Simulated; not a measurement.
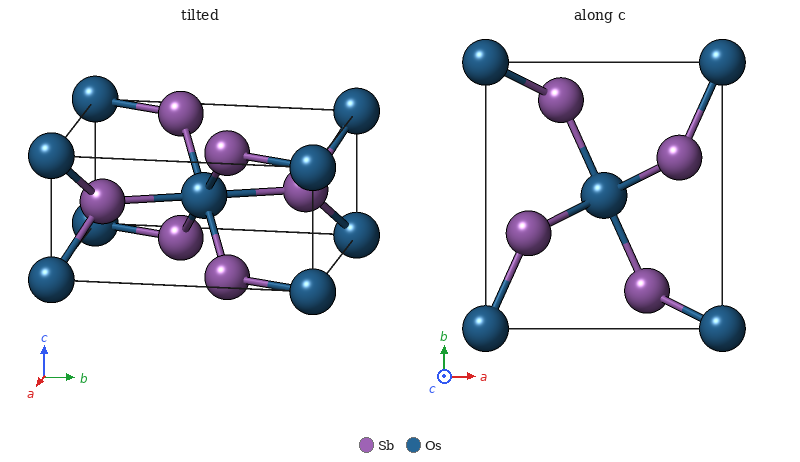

Ball-and-stick drawing of the structure, looking slightly off an axis and along the c axis. One conventional unit cell is framed, with atoms on its boundary repeated. Cell: a = 6.02 Å, b = 6.76 Å, c = 3.25 Å, α = 90.00°, β = 90.00°, γ = 90.00°.

The structure was taken from a measured structure from the Crystallography Open Database. Earlier steps of the study may have refined or changed the cell and positions. The program was used for an electronic-structure calculation on it.

Describe the crystal.

The formula is Sb₂Os. Space group: Pnnm (No. 58). Lattice: primitive orthorhombic. In the cell are 4 Sb, 2 Os, which makes 2 formula units. Taking every contact within bonding distance, one finds Sb 4 and Os 6.

Electronic-structure method: unnamed code, DFT PBE, scalar-relativistic, plane waves, PAW. Parameters: a basis cut at 420 eV, Brillouin-zone sampling on a 6×6×12 mesh, Gaussian smearing of 0.02 eV, no spin polarisation.

Metal or not?

A semiconductor at this level, with a gap of 0.35 eV, indirect.

Give the Bader charge of each element.

Sb +0.29 e; Os -0.57 e.

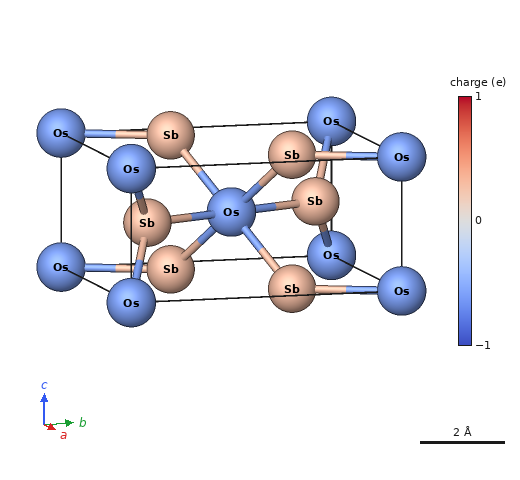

The atoms coloured by those charges. The run's cell of 6 atoms is drawn.

Has the structure come to rest?

Yes. All forces vanish to within 0.01 eV/Å. The pressure is 0.0 GPa, close to zero.

Timing: the PBE single point behind this (6 atoms in its input) took 4.4 min (wall time) on one thread of Arm Neoverse V1, with a peak memory of 1.3 GiB. Launch command: `dft run input.yaml --threads 1 --pin off --max-ram 2560MiB --backend cpu --events-out ev --progress --plain --runs-dir out`. The host was shared with other jobs. The program was a development build.
